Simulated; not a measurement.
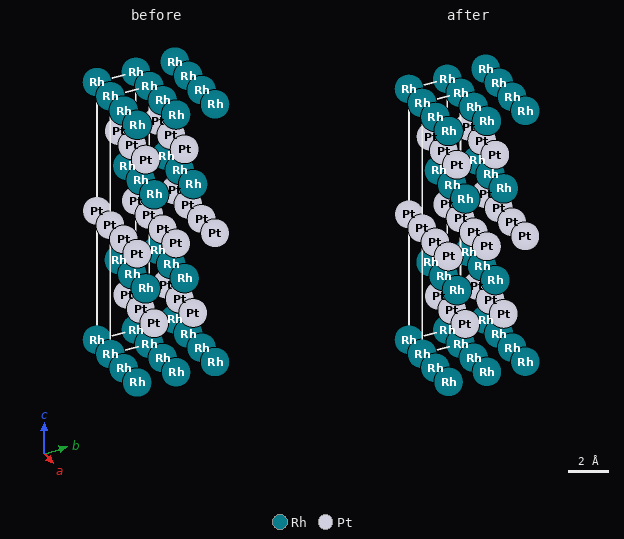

The structure of a crystal of PtRh (a generated structure, set up in R-3m) (coarse preliminary run) before (left) and after (right) a relaxation, at one scale.

Style: spheres-only. Shown: the conventional cell (3 times the calculation's cell), repeated 3 × 2 × 1 with one cell outlined, slightly off an axis. Lengths and directions refer to the drawn axes.

Case: Pd → Rh on all its sites, cell and atoms relaxed.

All numbers below come from an electronic-structure code, DFT PBEsol, scalar-relativistic, plane waves, PAW. Settings: plane-wave cutoff 420 eV; k-point mesh 9 × 9 × 9; occupations gaussian; smearing width 0.1 eV; no spin polarisation; cell and atoms relaxed; force threshold 0.05 eV/Å; at most 60 steps.

**Describe what moved and what it gained.**

After 2 accepted moves (4 points after the start) the energy has fallen by 38.5 meV per atom. All forces vanish by symmetry, so only the cell relaxes. The pressure goes from −13.88 to 0.38 GPa. The line search rejected the trial step at point 1 of the run, counted from 0. The SCF was repeated once at an unchanged geometry on a basis and grid sized afresh for the cell, which shifted the energy by 0.4 meV per atom at most. No atom moves by more than 0.005 Å relative to the cell. The drawn cell changes as follows: a = b 2.768 → 2.728 Å (−1.5 %), c 13.629 → 13.267 Å (−2.7 %); the volume changes by −5.5 %. Some distances before and after: Pt–Rh 2.777 → 2.715 Å, Pt–Pt 2.768 → 2.728 Å, Rh–Rh 2.768 → 2.728 Å. The space group stays R-3m (No. 166). The run took roughly 15 core-seconds on a shared host.
